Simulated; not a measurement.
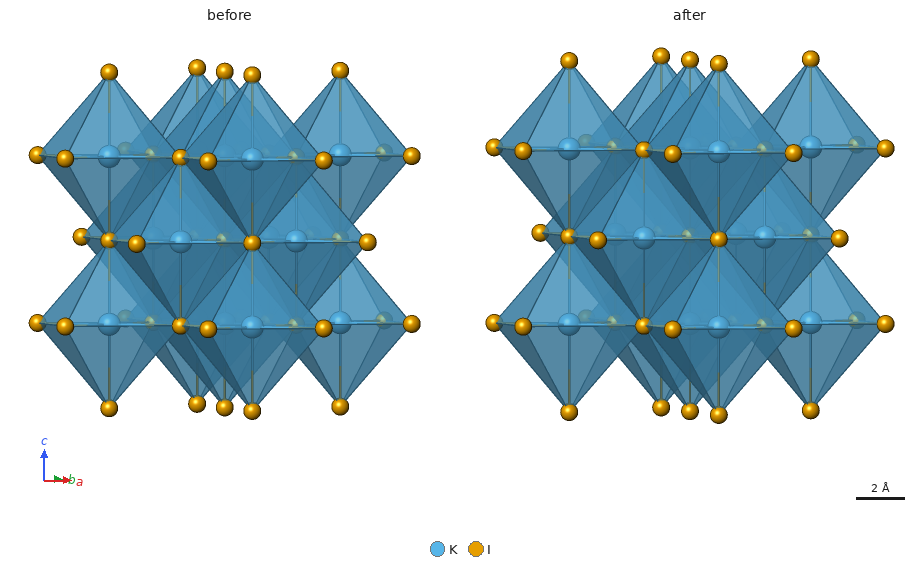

Left: a symmetric starting cell of KI. Right: the same structure after one change, at the same scale. A polyhedral model of the conventional cell (4 times the calculation's cell), seen from a free direction. Lengths and directions refer to the drawn axes.

Computed with DFT PBE, scalar-relativistic, plane waves, PAW. Set-up: plane-wave cutoff 420 eV; k-point mesh 6 × 6 × 6; occupations gaussian; smearing width 0.02 eV; no spin polarisation.

> Which change leads from the left to the right?

All lengths are scaled by +4.6 % (volume +14.3 %), the atoms keeping their fractional coordinates. No relaxation follows. The starting cell wasn't computed here and needn't be at equilibrium, so the pressure needn't be due to the change alone.

> And its effect?

Some distances before and after: I–K 3.525 → 3.686 Å. The space group stays Fm-3m (No. 225). The pressure is −0.7 GPa (not all of it need come from the change, since the unchanged cell can be under pressure at this level too). All forces vanish by symmetry.

Cost: the PBE single point behind this (2 atoms in its input) needed 4.2 s of wall time on one thread (processor not recorded). Launch command: `dft run input.yaml --threads 1 --pin off --max-ram 1331MiB --backend cpu --events-out ev --progress --plain --runs-dir out`. The program was a development build.
